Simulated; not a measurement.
The coordinates of a crystal:

```xyz
8
Lattice="5.5966 0.0000 0.0000 0.0000 5.5966 0.0000 0.0000 0.0000 5.5966" Properties=species:S:1:pos:R:3 pbc="T T T"
Ga    0.0000    0.0000    0.0000
As    1.3991    1.3991    1.3991
Ga    0.0000    2.7983    2.7983
As    1.3991    4.1974    4.1974
Ga    2.7983    0.0000    2.7983
As    4.1974    1.3991    4.1974
Ga    2.7983    2.7983    0.0000
As    4.1974    4.1974    1.3991
```

Question: Describe what this structure looks like.

Answer: Formula: GaAs. Its lattice is face-centred cubic, its space group F-43m (No. 216). Prototype: zinc blende (sphalerite type). Content of the cell: 4 Ga, 4 As (Z = 4). The polyhedra are GaAs4 tetrahedra; they share corners. Ga is linked to four As in a tetrahedral arrangement at 2.42 Å. Each As atom has four Ga in a tetrahedral arrangement at 2.42 Å around it. The bonds build a three-dimensional framework.

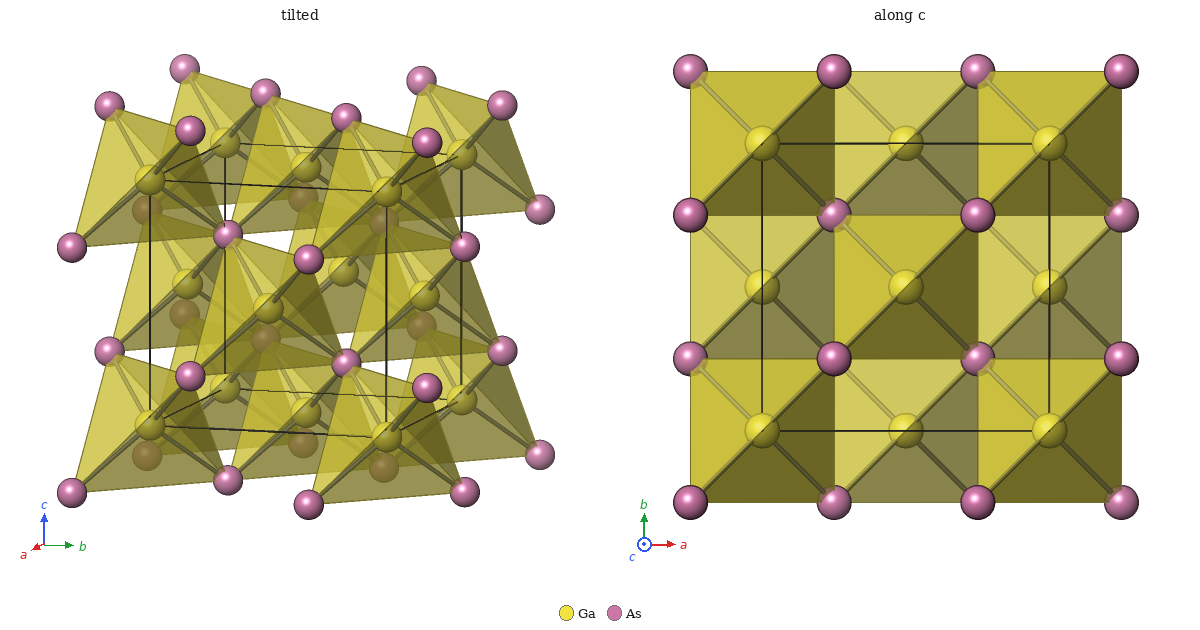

Crystal structure, polyhedral style, seen slightly off an axis and along the c axis. The parallelepiped is the conventional unit cell. A few atoms beyond the faces are included.

Its origin is a structure as deposited in the Crystallography Open Database. The cell was then strained or its atoms displaced on purpose. An electronic-structure calculation with the program was run on it.

At this level of theory the cell isn't at rest (compressed, at 6 GPa), so its distances can differ from those at equilibrium, the more so the softer the solid.

The run behind this (2 atoms in its input) took 37 s (wall time) on one thread of Arm Neoverse V1, with a peak memory of 0.39 GiB. Launch command: `dft run input.yaml --threads 1 --pin off --max-ram 2048MiB --backend cpu --events-out ev --progress --plain --runs-dir out`. The host was shared, so the time is rough. The program was a development build.
